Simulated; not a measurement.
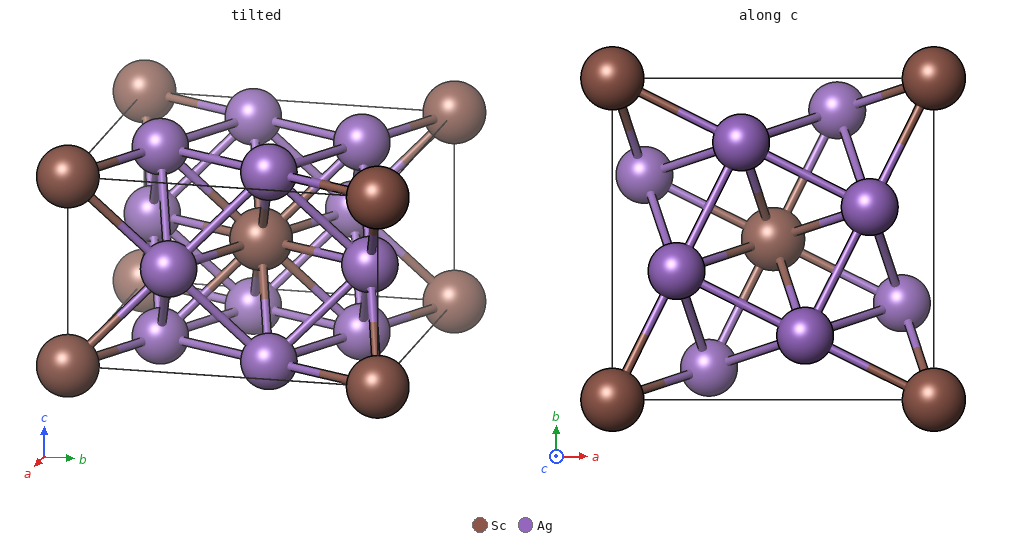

View slightly off an axis and along the c axis, drawn as a ball-and-stick model. The lines enclose the conventional unit cell; boundary atoms appear with their images. Cell: a = 6.60 Å, b = 6.60 Å, c = 4.07 Å, α = 90.00°, β = 90.00°, γ = 90.00°.

Source of the structure: a structure as deposited in the Crystallography Open Database. Earlier steps of the study may have refined or changed the cell and positions. It went into a calculation with the program.

> Explain the picture.

The material is ScAg4. The atoms follow space group I4/m (No. 87); the Bravais lattice is body-centred tetragonal. Counting shared atoms by their share gives 2 Sc, 8 Ag, or 10 atoms. Sc is linked to twelve Ag in a cuboctahedral arrangement at about 2.9 Å. The neighbours of Ag are nine Ag and three Sc in a cuboctahedral arrangement (about 2.9 Å to Ag, 2.9 Å to Sc). The bonds build a three-dimensional framework.

The numbers come from an electronic-structure code, DFT r2SCAN, scalar-relativistic, plane waves, PAW, using wavefunction cutoff 500 eV, k-points about 0.18 Å⁻¹ apart, Gaussian smearing of 0.1 eV, no spin polarisation.

> Is it conducting or gapped at this level?

No gap: in this calculation bands cross the Fermi level.

> What charge does Bader's analysis assign to each element?

Sc +1.59 e; Ag -0.40 e.

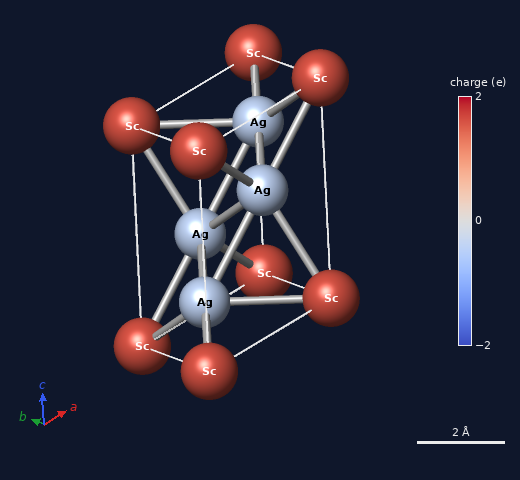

The atoms coloured by those charges. The run's cell of 5 atoms is drawn in a reduced setting, so axes and origin can differ from the first picture.

> Is the structure in equilibrium?

Yes. All forces vanish to within 0.01 eV/Å. The pressure is 0.0 GPa, close to zero.

The r2SCAN single point behind this (5 atoms in its input) took 5.1 min on one thread (processor not recorded). The command was `dft run input.yaml --threads 1 --pin off --max-ram 2560MiB --backend cpu --events-out ev --progress --plain --runs-dir out`. The program was a development build.
